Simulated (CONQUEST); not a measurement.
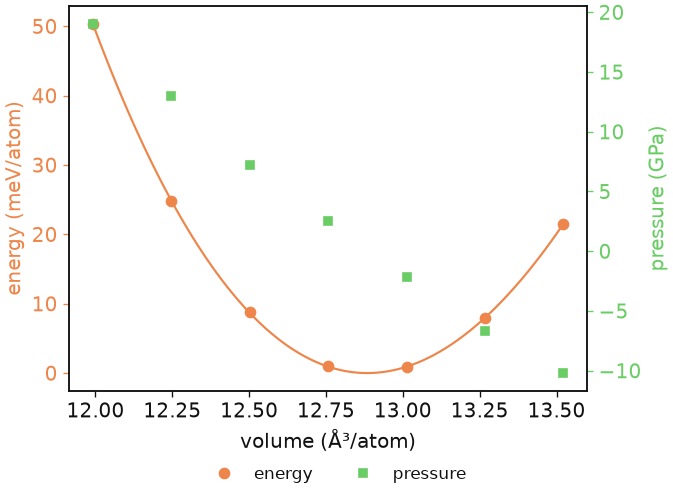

Figure. Energy and pressure against volume for HfZrC₂, space group P4/mmm (No. 123).

A third-order Birch–Murnaghan fit gives V0 = 12.88 Å³/atom, B0 = 234 GPa and B′ = 3.5. The energy is 50.39 meV/atom at volume 11.99 Å³/atom and 21.53 meV/atom at 13.52 Å³/atom; the lowest computed point is at volume 13.01 Å³/atom (0.81 meV/atom). The pressure falls from 19.05 GPa at volume 11.99 Å³/atom to −10.20 GPa at 13.52 Å³/atom, and changes sign near 12.89 Å³/atom.

Method: DFT in numerical atomic orbitals with pseudopotentials, no spin polarisation; energies at scaled volumes of the given cell, shape and fractions fixed, counted from the fit's minimum, third-order Birch-Murnaghan fit (CONQUEST 1.3). Level: PBE.

```csv
setting,value
k mesh,8×8×6
occupations,Fermi–Dirac
smearing width,0.05 eV
potentials,PseudoDojo NC PBE
program settings,"basis DZP, grid points 32,32,48"
```

Cell as given: a = 3.306 Å, b = 3.306 Å, c = 4.668 Å, α = 90.00°, β = 90.00°, γ = 90.00°; 4 atoms.

Caveats: the atomic fractions, and in a volume scan the shape, are frozen while scaling, which makes layered, chain and framework solids too stiff.

Cost: the PBE equation of state behind this took 27 min (wall time) on one thread of AMD EPYC 7B13 (Zen 3). The host was shared with other jobs, which can slow a run.
